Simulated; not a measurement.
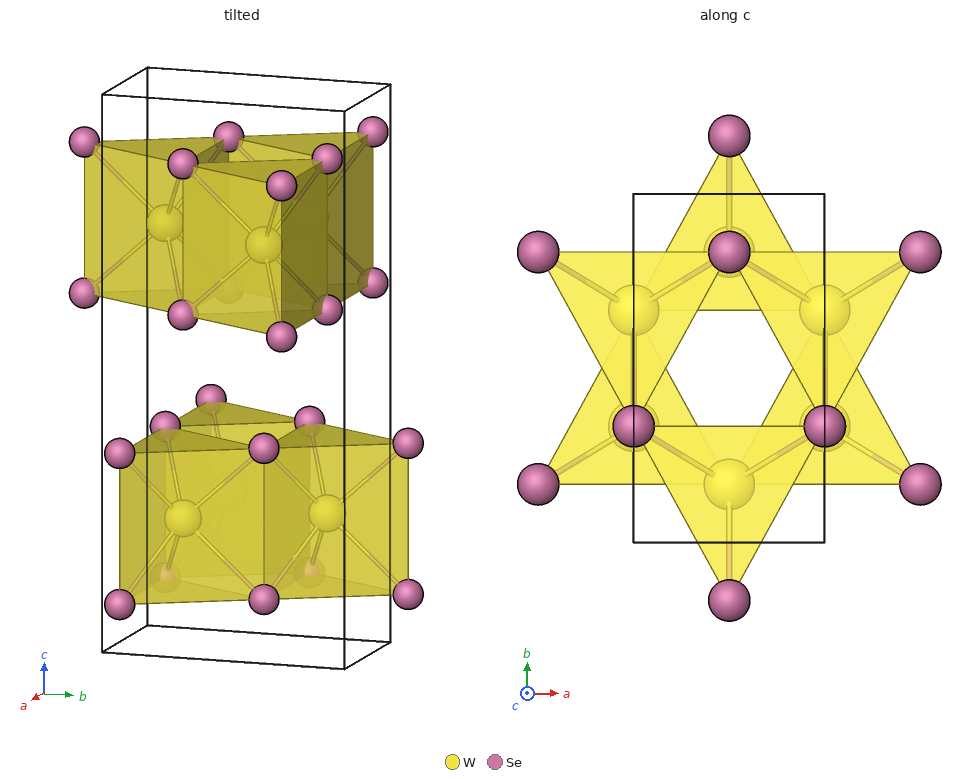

Shown here is a polyhedral view of the crystal, taken slightly off an axis and along the c axis. The edges of the conventional unit cell are marked. Some atoms of the next cells are drawn as well.

WSe2, space group Cmcm (No. 63), a = 3.07 Å, b = 5.60 Å, c = 12.41 Å, α = 90.00°, β = 90.00°, γ = 90.00°.

The calculation: DFT PBEsol+D3(BJ), scalar-relativistic, plane waves, PAW, with a cutoff energy of 420 eV, k-points about 0.19 Å⁻¹ apart, Gaussian smearing of 0.05 eV, no spin polarisation.

**How large a gap does the method give, if there is one?**

A semiconductor at this level, with a gap of 0.74 eV on the k-mesh (the true edges may lie between mesh points, so the gap can be somewhat smaller).

**How far is the cell from zero pressure?**

The computed pressure is 9.0 GPa (compressed: it would expand). The stress isn't hydrostatic: its largest component is 16.8 GPa in size.

The starting point was a structure as deposited in the Crystallography Open Database. The cell was then strained or its atoms displaced on purpose. The program was used for an electronic-structure calculation on it.

At this level of theory the run's own cell isn't at rest (compressed, at 9 GPa and force components up to 0.6 eV/Å), so its distances can differ from those at equilibrium, the more so the softer the solid.

Run time: the PBEsol+D3(BJ) single point behind this (6 atoms in its input) took 27 s (wall time) on one thread of Intel Xeon Platinum 8488C (Sapphire Rapids), with a peak memory of 0.8 GiB. Launch command: `dft run input.yaml --threads 1 --pin off --max-ram 2560MiB --backend cpu --events-out ev --progress --plain --runs-dir out`. The host was shared, so the time is rough. The program was a development build.
